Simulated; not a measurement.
System: CO₂, space group I-42d (No. 122).

The given structure:
```yaml
crystal:
  lattice:
    - [-1.97473, 1.97473, 3.01406]
    - [1.97473, -1.97473, 3.01406]
    - [1.97473, 1.97473, -3.01406]
  atoms:
    - { symbol: O, position: [0.87500, 0.95980, 0.58480] }
    - { symbol: O, position: [0.37500, 0.29020, 0.41520] }
    - { symbol: O, position: [0.04020, 0.62500, 0.91520] }
    - { symbol: O, position: [0.70980, 0.12500, 0.08480] }
    - { symbol: C, position: [0.00000, 0.00000, 0.00000] }
    - { symbol: C, position: [0.75000, 0.25000, 0.50000] }
```

Calculation: Born effective charges by linear response at the zone centre, in units of the proton charge, Cartesian axes of the given cell; plane-wave DFT, no spin polarisation. Level: PBE.

- k mesh: 8×8×8
- occupations: fixed
- potentials: built-in PAW
- wave cutoff: 420 eV
- density cutoff: 1680 eV
- program settings: xc grid level 2, xc grid task dfpt_response

Predict the mean Born effective charge of each atom. The cases: O 1; O 2; O 3; O 4; C 1; C 2.

C 1 and C 2 share the largest size, 2.91 e, and the charges add up to 0.00 e. O 1, O 2, O 3 and O 4 are equally anisotropic; for O 1: its diagonal components run from −2.00 to −0.92 e. The Born charge xx, in e, is −0.922 for O 1, −0.922 for O 2, −1.998 for O 3, −1.998 for O 4, 2.919 for C 1 and 2.919 for C 2. The Born charge zz, in e, is −1.439 for O 1, −1.439 for O 2, −1.439 for O 3, −1.439 for O 4, 2.878 for C 1 and 2.878 for C 2.

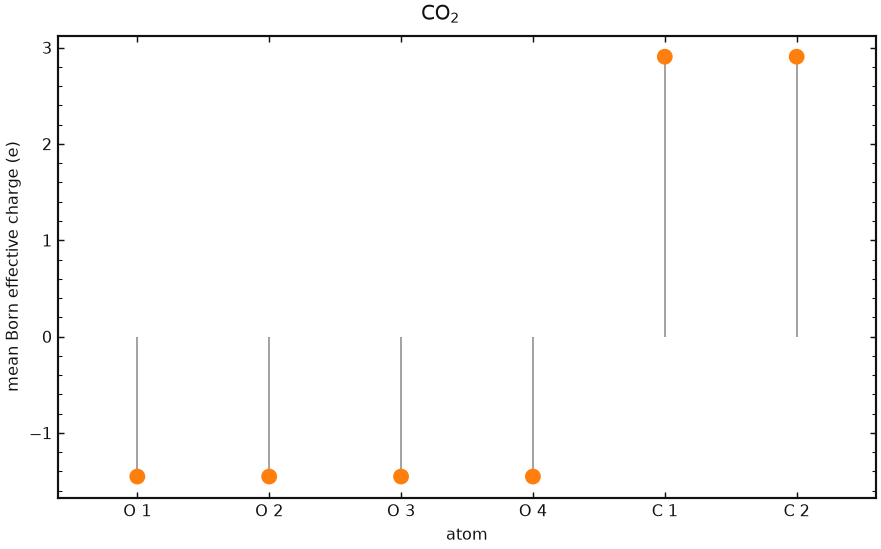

Cost: the PBE phonon run behind this took 69 s of wall time on 2 threads of Intel Xeon 6975P-C (Granite Rapids), with a peak memory of 1.3 GiB. Launch command: `dft run input.yaml --threads 2 --pin off --max-ram 5632MiB --backend cpu --events-out ev --progress --plain --runs-dir out`. The host was shared with other jobs. The program was a development build.
